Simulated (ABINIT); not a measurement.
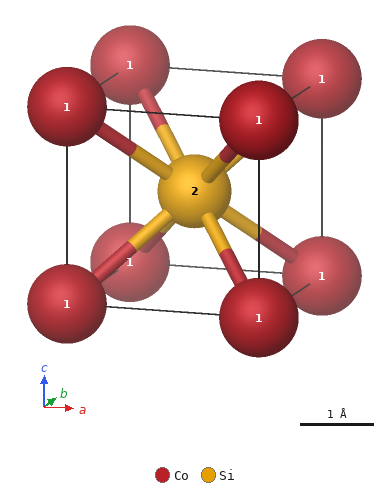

*The structure as given in the input (ball-and-stick view of the cell of the calculation, seen at an oblique angle; atoms are numbered from 1 in the order of the input).*

Near neighbours in the crystal (not all of them lie inside the picture): Co has 8 Si at 2.41 Å; Si has 8 Co at 2.41 Å.

# CoSi: geometry relaxation (part 1 of 3)

CoSi (Pm-3m, 2 atoms in the cell), computed with Kohn-Sham DFT of a periodic cell, PBE, JTH PAW PBE v2.0, spin-polarised (ABINIT 10.8.3).

The structure derives from a Materials Project entry.

## Log
```
.Version 10.8.3 of ABINIT
 Symmetries : space group Pm -3 m (#221); Bravais cP (primitive cubic)
================================================================================
 Values of the parameters that define the memory need of the present run
     intxc =       0    ionmov =       2      iscf =      17    lmnmax =      18
     lnmax =       6     mgfft =      30  mpssoang =       3    mqgrid =    3001
     natom =       2  nloc_mem =       2    nspden =       2   nspinor =       1
    nsppol =       2      nsym =      48    n1xccc =       1    ntypat =       2
    occopt =       3   xclevel =       2
       mpw =        1177          nfft =       27000          nkpt =          20
 PAW method is used; the additional fine FFT grid is defined by:
   mgfftf=        36    nfftf =     46656
================================================================================
================================================================================

--------------------------------------------------------------------------------
------------- Echo of variables that govern the present computation ------------
--------------------------------------------------------------------------------
 -outvars: echo values of preprocessed input variables --------
            acell      5.2559595247E+00  5.2559595247E+00  5.2559595247E+00 Bohr
              amu      5.89332000E+01  2.80855000E+01
          chkprim           0
      chksymtnons           0
          dilatmx      1.08000000E+00
             ecut      2.60000000E+01 Hartree
           ecutsm      5.00000000E-01 Hartree
           enunit           2
           ionmov           2
              ixc          11
         kptrlatt        6    0    0      0    6    0      0    0    6
          kptrlen      3.15357571E+01
            natom           2
            nband          15
            ngfft          30      30      30
          ngfftdg          36      36      36
             nkpt          20
           nspden           2
           nsppol           2
            nstep         100
             nsym          48
            ntime          60
           ntypat           2
           occopt           3
          optcell           2
        pawecutdg      4.80000000E+01 Hartree
         pawxcdev           0
           prtden           0
        prtebands           0
           prteig           0
            prtwf           0
          spgroup         221
           spinat      0.0000000000E+00  0.0000000000E+00  2.0000000000E+00
                       0.0000000000E+00  0.0000000000E+00  0.0000000000E+00
        strtarget     -6.79786200E-04 -6.79786200E-04 -6.79786200E-04
                       0.00000000E+00  0.00000000E+00  0.00000000E+00
           tolsym      1.00000000E-06
           tolvrs      1.00000000E-09
           tsmear      1.83747000E-03 Hartree
            typat      1  2
           useylm           1
           xangst      0.0000000000E+00  0.0000000000E+00  0.0000000000E+00
                       1.3906670000E+00  1.3906670000E+00  1.3906670000E+00
            xcart      0.0000000000E+00  0.0000000000E+00  0.0000000000E+00
                       2.6279797623E+00  2.6279797623E+00  2.6279797623E+00
             xred      0.0000000000E+00  0.0000000000E+00  0.0000000000E+00
                       5.0000000000E-01  5.0000000000E-01  5.0000000000E-01
            znucl       27.00000   14.00000

================================================================================

 chkinp: Checking input parameters for consistency.

================================================================================
== DATASET  1 ==================================================================

--- !DatasetInfo
iteration_state: {dtset: 1, }
dimensions: {natom: 2, nkpt: 20, mband: 15, nsppol: 2, nspinor: 1, nspden: 2, mpw: 1177, }
cutoff_energies: {ecut:  26.0, pawecutdg:  48.0, }
electrons: {nelect:   2.10000000E+01, charge:   0.00000000E+00, occopt:   3.00000000E+00, tsmear:   1.83747000E-03, }
meta: {optdriver: 0, ionmov: 2, optcell: 2, iscf: 17, paral_kgb: 0, }
...

 Exchange-correlation functional for the present dataset will be:
  GGA: Perdew-Burke-Ernzerhof functional - ixc=11
  J.P.Perdew, K.Burke, M.Ernzerhof, PRL 77, 3865 (1996)

 Real(R)+Recip(G) space primitive vectors, cartesian coordinates (Bohr,Bohr^-1):
 R(1)=  5.2559595  0.0000000  0.0000000  G(1)=  0.1902602  0.0000000  0.0000000
 R(2)=  0.0000000  5.2559595  0.0000000  G(2)=  0.0000000  0.1902602  0.0000000
 R(3)=  0.0000000  0.0000000  5.2559595  G(3)=  0.0000000  0.0000000  0.1902602
 Unit cell volume ucvol=  1.4519646E+02 bohr^3
 Angles (23,13,12)=  9.00000000E+01  9.00000000E+01  9.00000000E+01 degrees

 Coarse grid specifications (used for wave-functions):

 getcut: wavevector=  0.0000  0.0000  0.0000  ngfft=  30  30  30
         ecut(hartree)=     30.326   => boxcut(ratio)=   2.30247

 getcut : COMMENT -
  Note that boxcut > 2.2 ; recall that boxcut=Gcut(box)/Gcut(sphere) = 2
  is sufficient for exact treatment of convolution.
  Such a large boxcut is a waste : you could raise ecut
  e.g. ecut=   40.192798 Hartrees makes boxcut=2

 Fine grid specifications (used for densities):

 getcut: wavevector=  0.0000  0.0000  0.0000  ngfft=  36  36  36
         ecut(hartree)=     55.987   => boxcut(ratio)=   2.03349

--- Pseudopotential description ------------------------------------------------
- pspini: atom type   1  psp file is ./Co.GGA_PBE-JTH.xml
 Pseudopotential format is: paw10
 basis_size (lnmax)=  6 (lmn_size= 18), orbitals=   0   0   1   1   2   2
 Spheres core radius: rc_sph= 2.10903434
 Shapefunction is SIN type: shapef(r)=[sin(pi*r/rshp)/(pi*r/rshp)]**2
 Radius for shape functions =  1.60384542
 Compensation charge density is not taken into account in XC energy/potential

- pspini: atom type   2  psp file is ./Si.GGA_PBE-JTH.xml
 Pseudopotential format is: paw10
 basis_size (lnmax)=  4 (lmn_size=  8), orbitals=   0   0   1   1
 Spheres core radius: rc_sph= 1.90944987
 Shapefunction is BESSEL type: shapef(r,l)=aa(1,l)*jl(q(1,l)*r)+aa(2,l)*jl(q(2,l)*r)
 Radius for shape functions =  1.60149249
 Compensation charge density is not taken into account in XC energy/potential

   4.16908843E+02                                ecore*ucvol(ha*bohr**3)
--------------------------------------------------------------------------------

================================================================================

=== [ionmov= 2] Broyden-Fletcher-Goldfarb-Shanno method (forces)
================================================================================

--- Iteration: ( 1/60) Internal Cycle: (1/1)
--------------------------------------------------------------------------------

---SELF-CONSISTENT-FIELD CONVERGENCE--------------------------------------------

--- !BeginCycle
iteration_state: {dtset: 1, itime: 1, icycle: 1, }
solver: {iscf: 17, nstep: 100, nline: 4, wfoptalg: 10, }
tolerances: {tolvrs: 1.00E-09, }
...

     iter   Etot(hartree)      deltaE(h)  residm     nres2   difmagsph maxmagsph
 ETOT  1  -147.70100571222    -1.477E+02 2.249E+01 8.956E+01 5.407E-01 5.407E-01
 ETOT  2  -150.60681694062    -2.906E+00 3.031E-01 1.818E+02 3.298E-01 2.108E-01
 ETOT  3  -150.43786347681     1.690E-01 2.807E-01 3.090E+01 6.356E-01 8.464E-01
 ETOT  4  -150.41685119275     2.101E-02 1.208E-01 3.741E+00 1.550E-01 6.914E-01
 ETOT  5  -150.42099084752    -4.140E-03 1.191E-01 1.849E-01 6.593E-02 7.573E-01
 ETOT  6  -150.42251913574    -1.528E-03 5.619E-03 1.144E-01 1.656E-02 7.408E-01
 ETOT  7  -150.42308743508    -5.683E-04 9.501E-03 4.398E-02 5.094E-03 7.459E-01
 ETOT  8  -150.42339184291    -3.044E-04 8.566E-03 3.920E-03 4.455E-03 7.414E-01
 ETOT  9  -150.42365056369    -2.587E-04 1.744E-02 9.522E-04 9.463E-04 7.405E-01
 ETOT 10  -150.42374935773    -9.879E-05 6.336E-03 3.219E-04 5.642E-04 7.400E-01
 ETOT 11  -150.42379614879    -4.679E-05 4.581E-03 7.999E-05 6.301E-05 7.400E-01
 ETOT 12  -150.42382135163    -2.520E-05 1.091E-03 1.389E-04 2.723E-04 7.397E-01
 ETOT 13  -150.42383663542    -1.528E-05 1.000E-03 3.098E-06 1.372E-04 7.399E-01
 ETOT 14  -150.42384628722    -9.652E-06 2.694E-04 3.527E-05 6.009E-05 7.398E-01
 ETOT 15  -150.42385253846    -6.251E-06 2.318E-04 1.414E-05 3.140E-05 7.398E-01
 ETOT 16  -150.42385668737    -4.149E-06 2.157E-04 1.291E-05 1.317E-05 7.398E-01
 ETOT 17  -150.42385953307    -2.846E-06 1.628E-04 8.846E-06 2.677E-05 7.399E-01
 ETOT 18  -150.42386158202    -2.049E-06 1.874E-04 2.840E-06 3.834E-06 7.399E-01
 ETOT 19  -150.42386303497    -1.453E-06 1.119E-04 1.243E-05 2.146E-05 7.399E-01
 ETOT 20  -150.42386409809    -1.063E-06 1.563E-04 2.223E-06 1.349E-05 7.399E-01
 ETOT 21  -150.42386486983    -7.717E-07 7.657E-05 4.090E-06 3.830E-06 7.399E-01
 ETOT 22  -150.42386544074    -5.709E-07 1.236E-04 1.157E-06 8.107E-06 7.399E-01
 ETOT 23  -150.42386586178    -4.210E-07 5.975E-05 4.834E-07 8.673E-06 7.399E-01
 ETOT 24  -150.42386617785    -3.161E-07 7.103E-05 6.225E-07 5.459E-06 7.399E-01
 ETOT 25  -150.42386641472    -2.369E-07 5.644E-05 8.141E-07 1.757E-06 7.399E-01
 ETOT 26  -150.42386659329    -1.786E-07 4.956E-05 2.377E-07 8.560E-07 7.399E-01
 ETOT 27  -150.42386672867    -1.354E-07 4.344E-05 3.447E-07 1.721E-06 7.399E-01
 ETOT 28  -150.42386683156    -1.029E-07 3.564E-05 6.182E-08 1.223E-06 7.399E-01
 ETOT 29  -150.42386691010    -7.854E-08 2.901E-05 4.651E-08 1.487E-06 7.399E-01
 ETOT 30  -150.42386697011    -6.001E-08 2.585E-05 1.804E-09 9.072E-07 7.399E-01
 ETOT 31  -150.42386701601    -4.591E-08 1.977E-05 3.813E-08 4.943E-07 7.399E-01
 ETOT 32  -150.42386705123    -3.522E-08 1.868E-05 9.978E-09 5.782E-07 7.399E-01
 ETOT 33  -150.42386707828    -2.704E-08 1.342E-05 5.829E-08 3.419E-07 7.399E-01
 ETOT 34  -150.42386709910    -2.082E-08 1.321E-05 2.449E-08 2.842E-07 7.399E-01
 ETOT 35  -150.42386711515    -1.605E-08 9.664E-06 6.533E-08 1.385E-07 7.399E-01
 ETOT 36  -150.42386712754    -1.239E-08 9.037E-06 3.371E-08 1.422E-07 7.399E-01
 ETOT 37  -150.42386713712    -9.578E-09 7.186E-06 5.797E-08 1.047E-07 7.399E-01
 ETOT 38  -150.42386714453    -7.415E-09 5.793E-06 3.225E-08 1.183E-07 7.399E-01
 ETOT 39  -150.42386715028    -5.747E-09 5.323E-06 3.942E-08 1.384E-07 7.399E-01
 ETOT 40  -150.42386715473    -4.453E-09 3.804E-06 5.195E-08 1.224E-07 7.399E-01
 ETOT 41  -150.42386715819    -3.456E-09 3.607E-06 6.827E-08 4.862E-08 7.399E-01
 ETOT 42  -150.42386716088    -2.688E-09 2.610E-06 8.369E-08 2.215E-08 7.399E-01
 ETOT 43  -150.42386716296    -2.083E-09 2.464E-06 1.339E-07 7.131E-08 7.399E-01
 ETOT 44  -150.42386716459    -1.634E-09 1.828E-06 1.150E-07 6.800E-08 7.399E-01
 ETOT 45  -150.42386716586    -1.268E-09 1.669E-06 1.409E-07 4.589E-08 7.399E-01
 ETOT 46  -150.42386716685    -9.883E-10 1.275E-06 7.135E-08 2.871E-07 7.399E-01
 ETOT 47  -150.42386716764    -7.875E-10 1.129E-06 3.408E-08 4.401E-07 7.399E-01
 ETOT 48  -150.42386716824    -6.031E-10 8.812E-07 2.902E-08 2.557E-08 7.399E-01
 ETOT 49  -150.42386716871    -4.685E-10 7.650E-07 4.005E-08 9.872E-08 7.399E-01
 ETOT 50  -150.42386716909    -3.801E-10 6.096E-07 6.055E-10 7.858E-07 7.399E-01

 At SCF step   50       nres2   =  6.06E-10 < tolvrs=  1.00E-09 =>converged.

 Cartesian components of stress tensor (hartree/bohr^3)
  sigma(1 1)= -4.49396306E-05  sigma(3 2)=  0.00000000E+00
  sigma(2 2)= -4.49396306E-05  sigma(3 1)=  0.00000000E+00
  sigma(3 3)= -4.49396306E-05  sigma(2 1)=  0.00000000E+00

--- !ResultsGS
iteration_state: {dtset: 1, itime: 1, icycle: 1, }
comment   : Summary of ground state results
lattice_vectors:
- [  5.2559595,   0.0000000,   0.0000000, ]
- [  0.0000000,   5.2559595,   0.0000000, ]
- [  0.0000000,   0.0000000,   5.2559595, ]
lattice_lengths: [   5.25596,    5.25596,    5.25596, ]
lattice_angles: [ 90.000,  90.000,  90.000, ] # degrees, (23, 13, 12)
lattice_volume:   1.4519646E+02
convergence: {deltae: -3.801E-10, res2:  6.055E-10, residm:  6.096E-07, diffor: null, }
etotal    :  -1.50423867E+02
entropy   :   0.00000000E+00
fermie    :   5.27492746E-01
cartesian_stress_tensor: # hartree/bohr^3
- [ -4.49396306E-05,   0.00000000E+00,   0.00000000E+00, ]
- [  0.00000000E+00,  -4.49396306E-05,   0.00000000E+00, ]
- [  0.00000000E+00,   0.00000000E+00,  -4.49396306E-05, ]
pressure_GPa:   1.3222E+00
xred      :
- [  0.0000E+00,   0.0000E+00,   0.0000E+00, Co]
- [  5.0000E-01,   5.0000E-01,   5.0000E-01, Si]
cartesian_forces: # hartree/bohr
- [ -0.00000000E+00,  -0.00000000E+00,  -0.00000000E+00, ]
- [ -0.00000000E+00,  -0.00000000E+00,  -0.00000000E+00, ]
force_length_stats: {min:   0.00000000E+00, max:   0.00000000E+00, mean:   0.00000000E+00, }
...

 Integrated electronic and magnetization densities in atomic spheres:
 ------------------------------------------------------------------------------------------------------------
 Radius=ratsph(iatom), smearing ratsm=  0.0000. Diff(up-dn)=approximate z local magnetic moment.
    Atom    Radius    up_density   dn_density  Total(up+dn)  Diff(up-dn)
    1 Co   2.10903     8.240206     7.500345     15.740551     0.739861
    2 Si   1.90945     0.777190     0.772718      1.549909     0.004472
 ------------------------------------------------------------------------------------------------------------
  Sum:                 9.017396     8.273063     17.290460     0.744333
 Total magnetization (from the atomic spheres):                0.744333
 Total magnetization (exact up - dn):                          0.721436

---OUTPUT-----------------------------------------------------------------------

 Cartesian coordinates (xcart) [bohr]
  0.00000000000000E+00  0.00000000000000E+00  0.00000000000000E+00
  2.62797976233780E+00  2.62797976233780E+00  2.62797976233780E+00
 Reduced coordinates (xred)
  0.00000000000000E+00  0.00000000000000E+00  0.00000000000000E+00
  5.00000000000000E-01  5.00000000000000E-01  5.00000000000000E-01
 Cartesian forces (fcart) [Ha/bohr]; max,rms= 0.00000E+00 0.00000E+00 (free atoms)
 -0.00000000000000E+00 -0.00000000000000E+00 -0.00000000000000E+00
 -0.00000000000000E+00 -0.00000000000000E+00 -0.00000000000000E+00
 Gradient of E wrt nuclear positions in reduced coordinates (gred)
  0.00000000000000E+00  0.00000000000000E+00  0.00000000000000E+00
  0.00000000000000E+00  0.00000000000000E+00  0.00000000000000E+00
 Scale of Primitive Cell (acell) [bohr]
  5.25595952467560E+00  5.25595952467560E+00  5.25595952467560E+00
 Real space primitive translations (rprimd) [bohr]
  5.25595952467560E+00  0.00000000000000E+00  0.00000000000000E+00
  0.00000000000000E+00  5.25595952467560E+00  0.00000000000000E+00
  0.00000000000000E+00  0.00000000000000E+00  5.25595952467560E+00
 Unitary Cell Volume (ucvol) [Bohr^3]=  1.45196462784238E+02
 Angles (23,13,12)= [degrees]
  9.00000000000000E+01  9.00000000000000E+01  9.00000000000000E+01
 Lengths [Bohr]
  5.25595952467560E+00  5.25595952467560E+00  5.25595952467560E+00
 Stress tensor in cartesian coordinates (strten) [Ha/bohr^3]
 -4.49396305830969E-05  0.00000000000000E+00  0.00000000000000E+00
  0.00000000000000E+00 -4.49396305831039E-05  0.00000000000000E+00
  0.00000000000000E+00  0.00000000000000E+00 -4.49396305831108E-05
 Total energy (etotal) [Ha]= -1.50423867169089E+02

--- Iteration: ( 2/60) Internal Cycle: (1/1)
--------------------------------------------------------------------------------

---SELF-CONSISTENT-FIELD CONVERGENCE--------------------------------------------

--- !BeginCycle
iteration_state: {dtset: 1, itime: 2, icycle: 1, }
solver: {iscf: 17, nstep: 100, nline: 4, wfoptalg: 10, }
tolerances: {tolvrs: 1.00E-09, }
...
```

Run time: the PBE cell relaxation behind this (2 atoms in its input) took 4.2 min on one thread of Arm Neoverse V1. The command was `abinit run.abi > log 2>&1`. The host was shared with other jobs, which can slow a run.
